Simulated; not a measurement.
**FeNi₃: 7 runs along one coordinate**

System: FeNi₃ (Pm-3m, 4 atoms in the cell).
Method: Kohn-Sham DFT of a periodic cell, PBEsol, all-electron LAPW, scalar-relativistic, spin-polarised.

The 7 runs differ only in the geometry, by an even scaling of the cell at fixed fractional positions. The structure derives from an entry of the Crystallography Open Database.

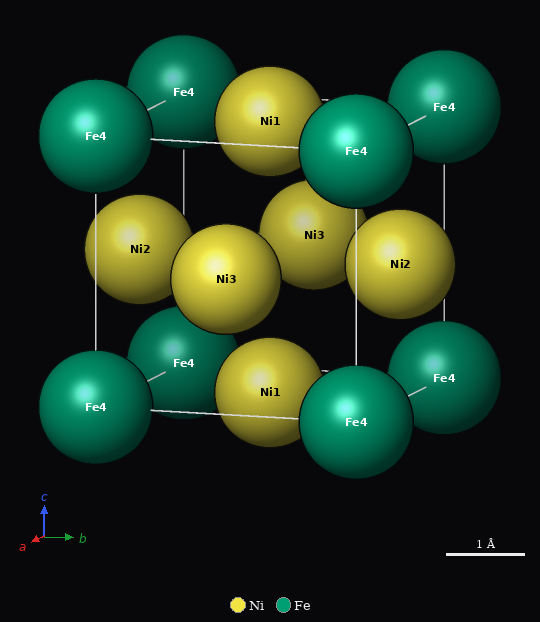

Figure 1. The structure of run 4 (spheres-only view of the cell of the calculation, seen slightly off an axis; atoms are numbered from 1 in the order of the input). An atom can appear more than once, as a periodic image.

### Input of run 4
```yaml
crystal:
  lattice:
    - [3.545, 0.0, 0.0]
    - [0.0, 3.545, 0.0]
    - [0.0, 0.0, 3.545]
  atoms:
    - { symbol: Ni, position: [0.5, 0.5, 0.0], spin: 1.0 }
    - { symbol: Ni, position: [0.5, 0.0, 0.5], spin: 1.0 }
    - { symbol: Ni, position: [0.0, 0.5, 0.5], spin: 1.0 }
    - { symbol: Fe, position: [0.0, 0.0, 0.0], spin: 3.0 }
kpoints:
  mp_grid: { grid: [8, 8, 8] }
scf:
  occupations: { method: fermi_dirac, width: 0.05 }
hamiltonian:
  xc: pbesol
  pseudopotentials: { kind: all_electron, lapw: { basis_error: 0.001 } }
magnetization:
  spin_polarized: true
output:
  forces: true
  stress: true
  eigenvalues: true
```

Command:
```bash
dft run input.yaml --threads 4 --pin off --max-ram 12288MiB --backend cpu --events-out ev --progress --plain --runs-dir out
```

Run 5 differs from it as follows:
```diff
-    - [3.545, 0.0, 0.0]
-    - [0.0, 3.545, 0.0]
-    - [0.0, 0.0, 3.545]
+    - [3.5684775054, 0.0, 0.0]
+    - [0.0, 3.5684775054, 0.0]
+    - [0.0, 0.0, 3.5684775054]
```

### Results, with one run withheld

```tsv
run	volume per atom (Å³)	free energy per atom, from the lowest run given (meV)	pressure (GPa)
1	10.469	1.05	3.17
2	10.692	0.00	−1.56
3	10.915	5.13	−5.74
4	11.138	15.72	−9.45
5	11.360	?	?
6	11.583	50.97	−15.67
7	11.806	74.61	−18.28
```

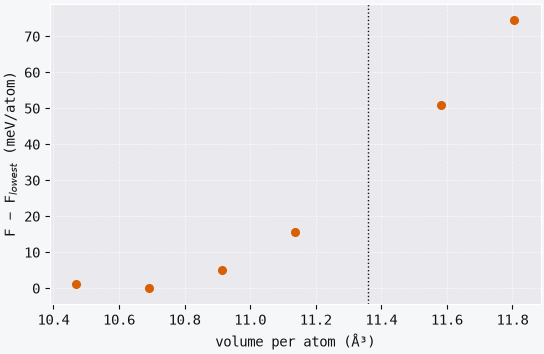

Figure 2. Free energy per atom of the runs given; the dotted line marks run 5.

Fit the runs given and predict run 5.

A cubic polynomial in V^(−2/3) (the Birch–Murnaghan form), fitted to the 6 runs given, misses them by at most 0.02 meV per atom. With x = V^(−2/3) − 0.20116 Å⁻², it reads F = 12.684 − 4428.3 x + 3.7192e+05 x² + 5.9336e+05 x³ (meV per atom). At run 5 it gives 31.15 meV per atom, and the run itself gives 31.18. The slope of the fit gives a pressure −dF/dV of −12.74 GPa there, and the run prints −12.74 GPa. The fit has its minimum at 10.616 Å³ per atom, where V d²F/dV² gives 220 GPa: the bulk modulus at this level, since symmetry fixes the shape and the positions.

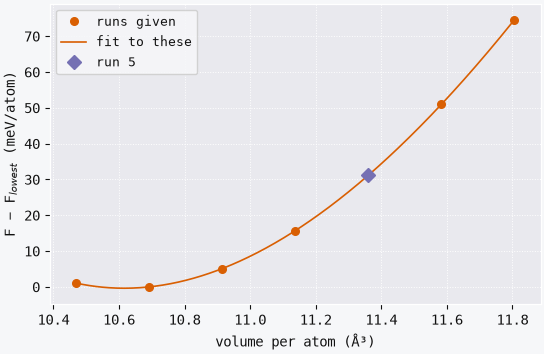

Figure 3. The fit and the withheld run.

### Output, shortened to warnings, some set-up lines, iterations and results (run 5)
```
Basis set: ecut = 300.3601605009205 eV, 515 PW (Γ), exchange–correlation at level 2
Symmetry: 48 space group operations
k-points: 35 of 512
Initial density: superposition of atomic densities (chi_scale 0.1, normalization cell)
[...]
SCF iter   1: F=—  HF=-158646.931443 eV  |F-HF|=—  |Δ(HF+E_count)|=         —  Δρ=2.24e-2 (↑1.22e-2 ↓2.24e-2)  dr2=2.24e-1  dr2_m=1.05e-1  M=4.946 μB ∫|m|=5.173 μB  β_m=0.30  …
SCF iter   2: F=—  HF=-158647.013446 eV  |F-HF|=—  |Δ(HF+E_count)|=   8.20e-2  Δρ=1.13e-2 (↑8.78e-3 ↓1.13e-2)  dr2=1.80e-2  dr2_m=3.87e-2  M=4.983 μB ∫|m|=5.257 μB  β_m=0.39  …
SCF iter   3: F=—  HF=-158647.046570 eV  |F-HF|=—  |Δ(HF+E_count)|=   3.31e-2  Δρ=1.16e-2 (↑4.93e-3 ↓1.16e-2)  dr2=9.16e-2  dr2_m=2.17e-2  M=4.904 μB ∫|m|=5.252 μB  β_m=0.40  …
SCF iter   4: F=—  HF=-158647.061228 eV  |F-HF|=—  |Δ(HF+E_count)|=   1.47e-2  Δρ=1.40e-3 (↑1.27e-3 ↓1.40e-3)  dr2=2.41e-3  dr2_m=2.47e-4  M=4.917 μB ∫|m|=5.354 μB  β_m=0.39  …
SCF iter   5: F=—  HF=-158647.060885 eV  |F-HF|=—  |Δ(HF+E_count)|=         —  Δρ=1.10e-3 (↑1.10e-3 ↓1.06e-3)  dr2=3.11e-3  dr2_m=6.66e-5  M=4.910 μB ∫|m|=5.352 μB  β_m=0.69  …
SCF iter   6: F=—  HF=-158647.061563 eV  |F-HF|=—  |Δ(HF+E_count)|=   6.79e-4  Δρ=7.05e-4 (↑4.19e-4 ↓7.05e-4)  dr2=1.04e-3  dr2_m=1.94e-5  M=4.924 μB ∫|m|=5.379 μB  β_m=0.76  …
SCF iter   7: F=—  HF=-158647.061532 eV  |F-HF|=—  |Δ(HF+E_count)|=   3.13e-5  Δρ=1.48e-4 (↑7.12e-5 ↓1.48e-4)  dr2=4.41e-5  dr2_m=9.23e-7  M=4.930 μB ∫|m|=5.396 μB  β_m=0.80  …
SCF iter   8: F=—  HF=-158647.061530 eV  |F-HF|=—  |Δ(HF+E_count)|=   1.53e-6  Δρ=4.39e-5 (↑4.39e-5 ↓3.38e-5)  dr2=4.17e-6  dr2_m=1.56e-7  M=4.930 μB ∫|m|=5.395 μB  β_m=0.90  …
SCF iter   9: F=—  HF=-158647.061531 eV  |F-HF|=—  |Δ(HF+E_count)|=   3.53e-7  Δρ=1.78e-5 (↑1.78e-5 ↓5.52e-6)  dr2=4.72e-7  dr2_m=2.82e-8  M=4.930 μB ∫|m|=5.395 μB  β_m=0.90  …
SCF iter  10: F=—  HF=-158647.061531 eV  |F-HF|=—  |Δ(HF+E_count)|=   1.08e-7  Δρ=2.88e-6 (↑1.02e-6 ↓2.88e-6)  dr2=5.50e-9  dr2_m=9.99e-10  M=4.930 μB ∫|m|=5.395 μB  β_m=0.95 …
SCF iter  11: F=-158647.061531 eV  HF=-158647.061531 eV  |F-HF|=1.66e-8  |Δ(HF+E_count)|=   5.85e-9  Δρ=1.82e-6 (↑6.53e-7 ↓1.82e-6)  dr2=4.86e-9  dr2_m=1.64e-10  M=4.930 μB …
SCF 1 converged in 11 iterations: F = -158647.061531 eV  dr2 = 4.86e-9
SCF converged after 11 iterations
Magnetization: 4.9297 μB (37.4649 up, 32.5351 down)
Absolute magnetization: 5.3947 μB (∫|ρ↑−ρ↓|)
Spin contamination: 0.1014 ħ² per cell (⟨S²⟩ above its minimum at these occupations)
Per-site moments (μB) at R_I (Å): [(0.6858928866657621, 1.2616473024899817), (0.6858928866657621, 1.2616473024899817), (0.6858928866657621, 1.2616473024899817), (2.980342440834468, 1.2616473024899817)]
Free energy (F): -158647.061531 eV
Harris-Foulkes:  -158647.061531 eV  (|F-HF|=1.66e-8)
Internal energy: -158647.033625 eV  (E = F + TS)
E sigma→0 (E₀):  -158647.047578 eV
Entropy (-TS):   -0.027906 eV (-6.976 meV/atom)
Fermi energy:    17.752584 eV
--- Per-component energies (eV) ---
  E_band       = -1108.685654
  E_kinetic    = 161081.791379
  E_xc         = -6574.999836
  E_electrostatic = -313153.825168  (all electrons and nuclei)
  E_smearing   = -0.027906  (= −TS)
  E_closure    = 0.000000  (closes the sum)
  E_atoms      = -158613.735777  (free atoms, spherical and without spin; not in F)
  Σ components = -158647.061531   (vs F -158647.061531, Δ=0.00e0)
  Basis errors (estimates in eV, not in F): energy 2.4e-4 per atom: plane waves 2.0e-4 (1.0e-4 summed), levels above the bands 1.1e-108, relativity 1.6e-8, radial functions 3.9e-5, core shells 3.1e-9; eigenvalues (radial functions only) 7.6e-7; not estimated: angular momenta, meshes, grids; target …
--- Forces (eV/Å), atoms counted from 1 ---
  atom   1  Ni    -0.00000000    -0.00000000    -0.00000000
  atom   2  Ni    -0.00000000     0.00000000     0.00000000
  atom   3  Ni     0.00000000     0.00000000    -0.00000000
  atom   4  Fe    -0.00000000     0.00000000    -0.00000000
  max |Σ_I F_I| component: 2.42e-30 eV/Å
--- Stress (GPa, compression-positive) ---
      -12.740698      -0.000000       0.000000
       -0.000000     -12.740698       0.000000
        0.000000       0.000000     -12.740698
  P = ⅓ Tr σ = -12.7407 GPa (-127.407 kbar)
```

Time and hardware: 7 timed runs behind this (PBEsol single point; inputs of 4 atoms) took 22 to 27 s of wall time each (median 24 s), on 4 threads of Arm Neoverse V1. The hosts were shared with other jobs. The program was a development build.
